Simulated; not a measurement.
Nudged elastic band of Zr6SiN8 (part 2 of 2)

The same run, continued: Zr6SiN8 (defect cell, 15 atoms in the cell); DFT PBE, scalar-relativistic, plane waves, PAW, no spin polarisation; cutoff 420 eV, 4×4×4 k-mesh, Gaussian smearing of 0.1 eV. The structure derives from a Materials Project entry. The run did not end well. It belongs to a series of runs on one base structure; here: climbing-image band for the jump of Si by 3.25 A.

Geometry of the input (Å; fractional positions):
```
0.0000  4.5946  -4.5946
4.5946  4.5946  0.0000
4.5946  0.0000  -4.5946
Si 0.2500  0.7500  0.2500
Zr 0.7500  0.7500  0.2500
Zr 0.7500  0.2500  0.2500
Zr 0.2500  0.7500  0.7500
Zr 0.2500  0.2500  0.7500
Zr 0.7500  0.7500  0.7500
Zr 0.7500  0.2500  0.7500
N  0.5100  0.5115  -0.0100
N  0.5100  -0.0115  -0.0100
N  0.9908  0.5092  -0.0092
N  1.0023  -0.0023  0.0023
N  0.4977  0.5023  0.4977
N  0.5092  -0.0092  0.5092
N  0.9900  0.5115  0.5100
N  0.9900  -0.0115  0.5100
```

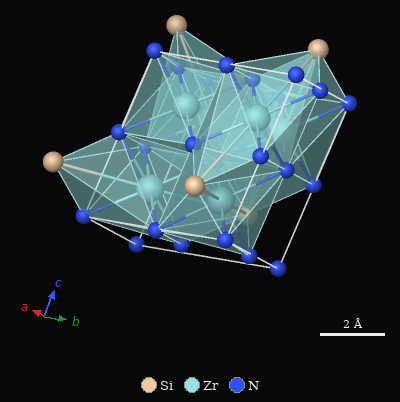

*The starting structure (polyhedral view of the cell of the calculation, seen at an oblique angle; polyhedra are completed across the faces of the cell).*

```
Step failed. What follows is not a result of the run: it is the report of the last solve that finished, which converged after 8 SCF iterations.
Free energy (F): -28830.152036 eV
Harris-Foulkes:  -28830.152036 eV  (|F-HF|=2.36e-9)
Internal energy: -28830.120578 eV  (E = F + TS)
E sigma→0 (E₀):  -28830.136307 eV
Entropy (-TS):   -0.031457 eV (-2.097 meV/atom)
Fermi energy:    13.887627 eV
--- Per-component energies (eV) ---
  E_band       = -411.010987
  E_kinetic    = 3085.565883
  E_local      = -5456.153985  (includes V_loc(G=0)·N_el)
  E_nonlocal   = 852.374784
  E_hartree    = 1774.385811
  E_xc         = -1514.487463
  E_vxc        = -1814.882918  (∫ρ·V_xc dr)
  E_paw        = -19246.406271  (= ΣΔE_a)
  E_vpaw       = -626.686533  (= ΣTr[D̂ρ^β])
  E_aug_tail   = 0.000886  (compensation charges beyond the density's cutoff)
  E_ewald      = -8325.400224
  E_smearing   = -0.031457  (= −TS)
  E_closure    = 0.000000  (closes the sum)
  Σ components = -28830.152036   (vs F -28830.152036, Δ=0.00e0)
--- Forces (eV/Å), atoms counted from 1 ---
  atom   1  Si     0.44419404     0.44419094    -0.00000182
  atom   2  Zr     0.00443650    -0.01889196     0.09264304
  atom   3  Zr    -0.01892840     0.00443373    -0.09263950
  atom   4  Zr    -0.01889192     0.00443650     0.09264427
  atom   5  Zr     0.00443368    -0.01892844    -0.09263831
  atom   6  Zr    -0.00255271    -0.00255174     0.00000306
  atom   7  Zr    -0.00393806    -0.00393651    -0.00002817
  atom   8  N      0.03398259    -0.15653076     0.00000086
  atom   9  N     -0.17346494    -0.02814304     0.00000238
  atom  10  N     -0.00827802    -0.00827813    -0.05336899
  atom  11  N     -0.03402127    -0.03402133     0.00070660
  atom  12  N     -0.03402315    -0.03402326    -0.00069994
  atom  13  N     -0.00827593    -0.00827605     0.05337257
  atom  14  N     -0.15653190     0.03398269     0.00000085
  atom  15  N     -0.02814317    -0.17346538     0.00000229
  max |Σ_I F_I| component: 2.74e-6 eV/Å
--- Band table (eV; the first three rows and the last of 36) ---
  k-point 0: bands = ["-35.5869", "-35.4930", "-35.4921", "-35.4919", "-35.4502", "-34.9947", "-14.2706", "-14.2059", "-14.1248", "-13.9748", "-13.8836", "-13.7676", "-13.7514", "-13.5460", "-13.4836", "-13.4113", "-13.3797", "-13.3701", "-13.3578", "-13.3356", "-13.2896", "-13.0469", "-13.0427", "-13.0384", "-2.3122", "-1.2051", "-0.9304", "-0.8959", "-0.2363", "0.2830", "0.3437", "0.7047", "5.1893", "7.0063", "7.1924", "7.7406", "8.4858", "8.6612", "8.7639", "8.7893", "8.9939", "9.0534", "9.1902", "9.5994", "9.9521", "10.1502", "10.2802", "10.9185", "11.0913", "11.1644", "11.2390", "11.4273", "11.4748", "11.7263", "11.9442", "12.1722", "12.2945", "12.4386", "12.7890", "13.3517", "14.7814", "15.1010", "15.4678", "16.5115", "16.9867", "17.2245", "17.2280", "17.2446", "17.2543", "17.3208", "17.5140", "17.6553", "17.6947"]
  k-point 1: bands = ["-35.5769", "-35.5018", "-35.4935", "-35.4853", "-35.4561", "-34.9957", "-14.1875", "-14.1426", "-14.0654", "-13.9394", "-13.8824", "-13.7265", "-13.7051", "-13.5691", "-13.4942", "-13.4750", "-13.4588", "-13.3974", "-13.3785", "-13.3685", "-13.3136", "-13.1249", "-13.0635", "-13.0413", "-2.0901", "-1.1181", "-0.9827", "-0.6934", "-0.4337", "0.1968", "0.2933", "0.4716", "5.5382", "7.3563", "7.6290", "7.9514", "8.1886", "8.2300", "8.8859", "9.0336", "9.1001", "9.2833", "9.3221", "9.8052", "9.9125", "10.0549", "10.1503", "10.2737", "10.5445", "10.6356", "10.9146", "11.0006", "11.0561", "11.1977", "11.9894", "12.1621", "12.8379", "12.9625", "13.3248", "14.0624", "15.0400", "15.2594", "15.4391", "16.0905", "16.2462", "16.6180", "16.8933", "17.0553", "17.3402", "17.3746", "17.3848", "17.7313", "17.7932"]
  k-point 2: bands = ["-35.5630", "-35.5153", "-35.4936", "-35.4716", "-35.4696", "-34.9966", "-14.0939", "-14.0671", "-13.9936", "-13.9083", "-13.7635", "-13.7298", "-13.6461", "-13.6204", "-13.5619", "-13.5587", "-13.5525", "-13.4693", "-13.3813", "-13.3586", "-13.3473", "-13.2127", "-13.0795", "-13.0419", "-1.7433", "-1.1785", "-0.9593", "-0.6735", "-0.3667", "0.0282", "0.1646", "0.2733", "6.0921", "7.1663", "7.9091", "8.1459", "8.6444", "8.6924", "8.8946", "9.0533", "9.0549", "9.5389", "9.5616", "9.7015", "9.7384", "9.8977", "9.9762", "10.0221", "10.1101", "10.1104", "10.2520", "10.2750", "10.6271", "10.9853", "12.0030", "12.1336", "13.9585", "13.9655", "14.1696", "14.1825", "14.3357", "15.0325", "15.4551", "15.5679", "15.7358", "16.0855", "16.5356", "16.6329", "17.2967", "17.6843", "17.7604", "17.7712", "17.8221"]
  k-point 35: bands = ["-35.5615", "-35.5173", "-35.4910", "-35.4714", "-35.4711", "-34.9975", "-14.1327", "-14.0396", "-13.8328", "-13.8118", "-13.7978", "-13.7591", "-13.6916", "-13.6793", "-13.5945", "-13.5883", "-13.5627", "-13.4002", "-13.3666", "-13.3594", "-13.3483", "-13.2665", "-13.1014", "-13.0708", "-1.8499", "-1.0795", "-0.7596", "-0.6381", "-0.3901", "-0.0329", "0.1583", "0.1614", "5.8607", "7.4621", "8.0327", "8.1971", "8.5335", "8.7307", "8.9149", "8.9680", "9.2277", "9.4104", "9.6986", "9.7022", "9.8254", "9.8975", "9.9771", "10.0543", "10.1270", "10.1291", "10.2348", "10.2460", "10.6744", "10.8994", "11.8831", "12.0778", "13.6015", "14.1063", "14.1663", "14.2248", "14.3815", "14.8409", "15.0365", "15.5205", "16.0823", "16.2340", "16.4858", "16.5756", "17.1056", "17.2372", "17.6697", "17.7278", "17.7988"]
End of that report.
this run last wrote the band of iteration 7 to [file]
Error: NEB band stopped at iteration 7: every band force meets `neb.f_tol`, and the climbing image lies 0.25 eV below image 0, an end point whose force meets `neb.f_tol`, so the climbing image is not the path's top. Start a new band with more images (`neb.images`), from another end point if image 0 is no minimum, or under a lower `neb.f_tol` if many atoms move together. Or start one with more iterations where a set `neb.max_iterations` left none to send an image back on the path. The run does that at most 2 times. If the run saved its iterations (`checkpoint.write`), a resume can also go on where `neb.max_iterations` alone kept an image from going back, or with more memory where, for lack of memory, the check of the climbing image's saddle order, or of a point between two images, was left unfinished (`no_room`). If the run saves its iterations (`checkpoint.write`), a resume makes this one's close again, and those of its solves that it does not hold; the last `neb_iteration` event holds every image's energy and geometry and what the close read of one, if anything (`data.images[]`: `lagrangian_ev`, `positions_ang`; `data.climbing_image`, where one climbs; `data.climbing_image_order`)
this run wrote the band of iteration 7 to [file] as well, whether or not its events were kept: a new run's `neb.initial_path` can list its `images[].positions_ang`
a run's events are kept only if it was started with --events-out <file>, and are in that file
```

### The last band as extended XYZ (Å, eV, eV/Å)
```
15
Lattice="0.0000 4.5946 -4.5946 4.5946 4.5946 0.0000 4.5946 0.0000 -4.5946" Properties=species:S:1:pos:R:3:forces:R:3 image=0 energy=-28829.58469
Si    4.5946    4.5946   -2.2973    0.0000   0.0000   0.0000
Zr    4.5946    6.8919   -4.5946    0.0000   0.0000   0.0000
Zr    2.2973    4.5946   -4.5946    0.0000   0.0000   0.0000
Zr    6.8919    4.5946   -4.5946    0.0000   0.0000   0.0000
Zr    4.5946    2.2973   -4.5946    0.0000   0.0000   0.0000
Zr    6.8919    6.8919   -6.8919    0.0000   0.0000   0.0000
Zr    4.5946    4.5946   -6.8919    0.0000   0.0000   0.0000
N     2.3045    4.6933   -2.2973    0.0186  -0.0018   0.0000
N    -0.0987    2.2901   -2.2973    0.0018  -0.0186   0.0000
N     2.2973    6.8919   -4.5101    0.0000   0.0000  -0.0025
N     0.0000    4.5946   -4.6159    0.0000   0.0000  -0.0033
N     4.5946    4.5946   -4.5733    0.0000   0.0000   0.0033
N     2.2973    2.2973   -4.6791    0.0000   0.0000   0.0025
N     4.6933    6.8991   -6.8919   -0.0018   0.0186   0.0000
N     2.2901    4.4959   -6.8919   -0.0186   0.0018   0.0000
15
Lattice="0.0000 4.5946 -4.5946 4.5946 4.5946 0.0000 4.5946 0.0000 -4.5946" Properties=species:S:1:pos:R:3:forces:R:3 image=1 energy=-28830.15204
Si    4.2392    4.2392   -2.2973   -0.4442  -0.4442   0.0000
Zr    4.5924    6.8750   -4.5130    0.0189  -0.0044   0.0926
Zr    2.2804    4.5924   -4.6762   -0.0044   0.0189  -0.0926
Zr    6.8750    4.5924   -4.5130   -0.0044   0.0189   0.0926
Zr    4.5924    2.2804   -4.6762    0.0189  -0.0044  -0.0926
Zr    6.8830    6.8830   -6.8919    0.0039   0.0039   0.0000
Zr    4.5552    4.5552   -6.8919    0.0026   0.0026   0.0000
N     2.4557    4.6421   -2.2973    0.1565  -0.0340   0.0000
N    -0.1186    2.3861   -2.2973    0.0281   0.1735   0.0000
N     2.2838    6.8784   -4.5062    0.0340   0.0340   0.0007
N    -0.0451    4.5495   -4.6608    0.0083   0.0083  -0.0533
N     4.5495    4.5495   -4.5284    0.0083   0.0083   0.0533
N     2.2838    2.2838   -4.6830    0.0340   0.0340  -0.0007
N     4.6421    7.0503   -6.8919   -0.0340   0.1565   0.0000
N     2.3861    4.4760   -6.8919    0.1735   0.0281   0.0000
15
Lattice="0.0000 4.5946 -4.5946 4.5946 4.5946 0.0000 4.5946 0.0000 -4.5946" Properties=species:S:1:pos:R:3:forces:R:3 image=2 energy=-28830.03895
Si    3.8585    3.8585   -2.2973    0.4176   0.4176   0.0000
Zr    4.6128    6.8670   -4.4714   -0.0270  -0.0375   0.0050
Zr    2.2724    4.6128   -4.7178   -0.0376  -0.0270  -0.0050
Zr    6.8670    4.6128   -4.4714   -0.0375  -0.0270   0.0050
Zr    4.6128    2.2724   -4.7178   -0.0270  -0.0376  -0.0050
Zr    6.9025    6.9025   -6.8919   -0.0406  -0.0406   0.0000
Zr    4.5731    4.5731   -6.8919   -0.0362  -0.0362   0.0000
N     2.3005    4.6030   -2.2973    0.0270  -0.0594   0.0000
N    -0.1136    2.4033   -2.2973   -0.0273  -0.0254   0.0000
N     2.2954    6.8899   -4.5078   -0.0047  -0.0047   0.0202
N    -0.0027    4.5919   -4.6011   -0.0587  -0.0587  -0.0850
N     4.5919    4.5919   -4.5881   -0.0587  -0.0587   0.0850
N     2.2954    2.2954   -4.6814   -0.0047  -0.0047  -0.0202
N     4.6030    6.8951   -6.8919   -0.0593   0.0270   0.0000
N     2.4033    4.4810   -6.8919   -0.0254  -0.0273   0.0000
15
Lattice="0.0000 4.5946 -4.5946 4.5946 4.5946 0.0000 4.5946 0.0000 -4.5946" Properties=species:S:1:pos:R:3:forces:R:3 image=3 energy=-28829.83879
Si    3.4459    3.4459   -2.2973    0.0000   0.0000   0.0000
Zr    4.6090    6.8775   -4.4792   -0.0026   0.0026   0.0023
Zr    2.2829    4.6090   -4.7100    0.0026  -0.0026  -0.0023
Zr    6.8775    4.6090   -4.4792    0.0026  -0.0026   0.0023
Zr    4.6090    2.2829   -4.7100   -0.0026   0.0026  -0.0023
Zr    6.9152    6.9152   -6.8919   -0.0022  -0.0022   0.0000
Zr    4.5713    4.5713   -6.8919    0.0022   0.0022   0.0000
N     2.2444    4.6475   -2.2973    0.0017  -0.0017   0.0000
N    -0.1104    2.4077   -2.2973    0.0002  -0.0002   0.0000
N     2.2783    6.8729   -4.5262    0.0035   0.0035   0.0002
N     0.0190    4.6136   -4.5262   -0.0035  -0.0035   0.0002
N     4.6136    4.6136   -4.6630   -0.0035  -0.0035  -0.0002
N     2.2783    2.2783   -4.6630    0.0035   0.0035  -0.0002
N     4.6475    6.8390   -6.8919   -0.0017   0.0017   0.0000
N     2.4077    4.4842   -6.8919   -0.0002   0.0002   0.0000
15
Lattice="0.0000 4.5946 -4.5946 4.5946 4.5946 0.0000 4.5946 0.0000 -4.5946" Properties=species:S:1:pos:R:3:forces:R:3 image=4 energy=-28830.03895
Si    3.0334    3.0334   -2.2973   -0.4177  -0.4176   0.0000
Zr    4.6195    6.8737   -4.4714    0.0376   0.0270   0.0050
Zr    2.2791    4.6195   -4.7178    0.0270   0.0376  -0.0050
Zr    6.8737    4.6195   -4.4714    0.0270   0.0376   0.0050
Zr    4.6195    2.2791   -4.7178    0.0376   0.0270  -0.0050
Zr    6.9134    6.9134   -6.8919    0.0362   0.0362   0.0000
Zr    4.5840    4.5840   -6.8919    0.0406   0.0406   0.0000
N     2.2889    4.5914   -2.2973    0.0594  -0.0271   0.0000
N    -0.1060    2.4109   -2.2973    0.0254   0.0273   0.0000
N     2.3000    6.8946   -4.6011    0.0587   0.0587  -0.0850
N     0.0019    4.5965   -4.5078    0.0047   0.0047   0.0201
N     4.5965    4.5965   -4.6814    0.0047   0.0047  -0.0201
N     2.3000    2.3000   -4.5881    0.0587   0.0587   0.0850
N     4.5914    6.8835   -6.8919   -0.0270   0.0593   0.0000
N     2.4109    4.4886   -6.8919    0.0273   0.0254   0.0000
15
Lattice="0.0000 4.5946 -4.5946 4.5946 4.5946 0.0000 4.5946 0.0000 -4.5946" Properties=species:S:1:pos:R:3:forces:R:3 image=5 energy=-28830.15204
Si    2.6527    2.6527   -2.2973    0.4442   0.4442   0.0000
Zr    4.6115    6.8941   -4.5130    0.0044  -0.0189   0.0926
Zr    2.2995    4.6115   -4.6762   -0.0189   0.0044  -0.0926
Zr    6.8941    4.6115   -4.5130   -0.0189   0.0044   0.0926
Zr    4.6115    2.2995   -4.6762    0.0044  -0.0189  -0.0926
Zr    6.9313    6.9313   -6.8919   -0.0026  -0.0026   0.0000
Zr    4.6034    4.6034   -6.8919   -0.0039  -0.0039   0.0000
N     2.2498    4.4362   -2.2973    0.0340  -0.1565   0.0000
N    -0.0888    2.4159   -2.2973   -0.1735  -0.0281   0.0000
N     2.3424    6.9370   -4.6608   -0.0083  -0.0083  -0.0534
N     0.0135    4.6081   -4.5062   -0.0340  -0.0340   0.0007
N     4.6081    4.6081   -4.6830   -0.0340  -0.0340  -0.0007
N     2.3424    2.3424   -4.5284   -0.0083  -0.0083   0.0534
N     4.4362    6.8444   -6.8919   -0.1565   0.0340   0.0000
N     2.4159    4.5058   -6.8919   -0.0281  -0.1735   0.0000
15
Lattice="0.0000 4.5946 -4.5946 4.5946 4.5946 0.0000 4.5946 0.0000 -4.5946" Properties=species:S:1:pos:R:3:forces:R:3 image=6 energy=-28829.58469
Si    2.2973    2.2973   -2.2973    0.0000   0.0000   0.0000
Zr    4.5946    6.8919   -4.5946    0.0000   0.0000   0.0000
Zr    2.2973    4.5946   -4.5946    0.0000   0.0000   0.0000
Zr    6.8919    4.5946   -4.5946    0.0000   0.0000   0.0000
Zr    4.5946    2.2973   -4.5946    0.0000   0.0000   0.0000
Zr    6.8919    6.8919   -6.8919    0.0000   0.0000   0.0000
Zr    4.5946    4.5946   -6.8919    0.0000   0.0000   0.0000
N     2.1986    4.5874   -2.2973    0.0018  -0.0187   0.0000
N     0.0072    2.3960   -2.2973    0.0187  -0.0018   0.0000
N     2.2973    6.8919   -4.6159    0.0000   0.0000  -0.0035
N     0.0000    4.5946   -4.5101    0.0000   0.0000  -0.0025
N     4.5946    4.5946   -4.6791    0.0000   0.0000   0.0025
N     2.2973    2.2973   -4.5733    0.0000   0.0000   0.0035
N     4.5874    6.7932   -6.8919   -0.0187   0.0018   0.0000
N     2.3960    4.6018   -6.8919   -0.0018   0.0187   0.0000
```

A run of the PBE path search behind this (15 atoms in its input) lasted 5.3 min of wall time on 4 threads of Intel Xeon Platinum 8488C (Sapphire Rapids), with a peak memory of 2.1 GiB. Command: `dft run input.yaml --threads 4 --pin off --max-ram 8192MiB --backend cpu --events-out ev --progress --plain --runs-dir out`. The host was shared with other jobs. The program was a development build.
